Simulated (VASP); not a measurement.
This input was run:

POSCAR:
```
CuCl
1.0
    3.9100000000      0.0000000000      0.0000000000
   -1.9550000000      3.3861593288      0.0000000000
    0.0000000000      0.0000000000      6.4200000000
Cu Cl
2 2
Direct
    0.6666666667      0.3333333333      0.5000000000
    0.3333333333      0.6666666667      0.0000000000
    0.6666666667      0.3333333333      0.8850000000
    0.3333333333      0.6666666667      0.3850000000
```

INCAR.step1:
```
PREC = Accurate
ENCUT = 520
EDIFF = 1E-6
ISMEAR = 0
SIGMA = 0.02
LREAL = False
LASPH = True
NELM = 100
ALGO = Normal
ISIF = 2
LWAVE = False
LCHARG = True
LMAXMIX = 4
NBANDS = 26
```

KPOINTS.step1:
```
regular mesh
0
Gamma
  8 8 4
```

INCAR.step2:
```
PREC = Accurate
ENCUT = 520
EDIFF = 1E-6
ISMEAR = 0
SIGMA = 0.05
LREAL = False
LASPH = True
NELM = 100
ALGO = Normal
ISIF = 2
LWAVE = False
LCHARG = False
LMAXMIX = 4
NBANDS = 26
ICHARG = 11
```

KPOINTS.step2:
```
path GMKGALHA,LM,KH
20
line-mode
reciprocal
 0.0000000000  0.0000000000  0.0000000000  G
 0.5000000000  0.0000000000  0.0000000000  M

 0.5000000000  0.0000000000  0.0000000000  M
 0.3333333333  0.3333333333  0.0000000000  K

 0.3333333333  0.3333333333  0.0000000000  K
 0.0000000000  0.0000000000  0.0000000000  G

 0.0000000000  0.0000000000  0.0000000000  G
 0.0000000000  0.0000000000  0.5000000000  A

 0.0000000000  0.0000000000  0.5000000000  A
 0.5000000000  0.0000000000  0.5000000000  L

 0.5000000000  0.0000000000  0.5000000000  L
 0.3333333333  0.3333333333  0.5000000000  H

 0.3333333333  0.3333333333  0.5000000000  H
 0.0000000000  0.0000000000  0.5000000000  A

 0.5000000000  0.0000000000  0.5000000000  L
 0.5000000000  0.0000000000  0.0000000000  M

 0.3333333333  0.3333333333  0.0000000000  K
 0.3333333333  0.3333333333  0.5000000000  H
```

System: wurtzite CuCl, space group P6_3mc, 4 atoms in the cell.

Method: LDA, VASP PAW LDA potentials, release 64 (Cu, Cl), no spin polarisation, no spin-orbit coupling, 8×8×4 k mesh, 520 eV cutoff, Gaussian smearing of 0.02 eV (VASP).

Predict the main features of the band structure. The path is Γ–M–K–Γ–A–L–H–A|L–M|K–H.

The material is gapped. The gap along this path is 0.32 eV and direct: both edges lie at Γ. Two bands meet at the valence-band top at Γ: it is doubly degenerate (spin aside). The top valence band spans 0.8 eV and the lowest conduction band 4.1 eV. The direct gaps are 0.32 eV at Γ, 3.70 eV at M and 2.17 eV at A.

LDA, GGA and most meta-GGA functionals understate gaps. The usual form of CuCl is zincblende.

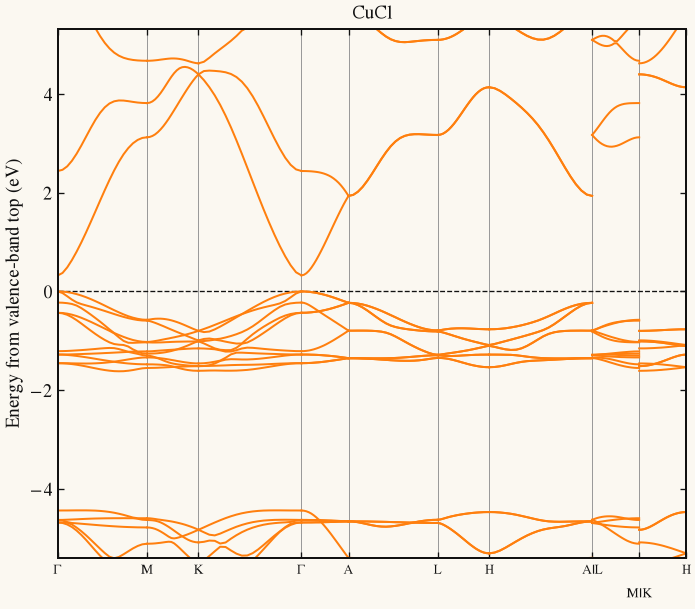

Band structure. Energies are counted from the top of the valence band.

Run time: the LDA band structure behind this (4 atoms in its input) needed 3.9 min of wall time on one MPI rank of Intel Xeon Platinum 8488C (Sapphire Rapids). The command was `mpirun -np 1 vasp_std > vasp.out`. The host was shared with other jobs, which can slow a run.
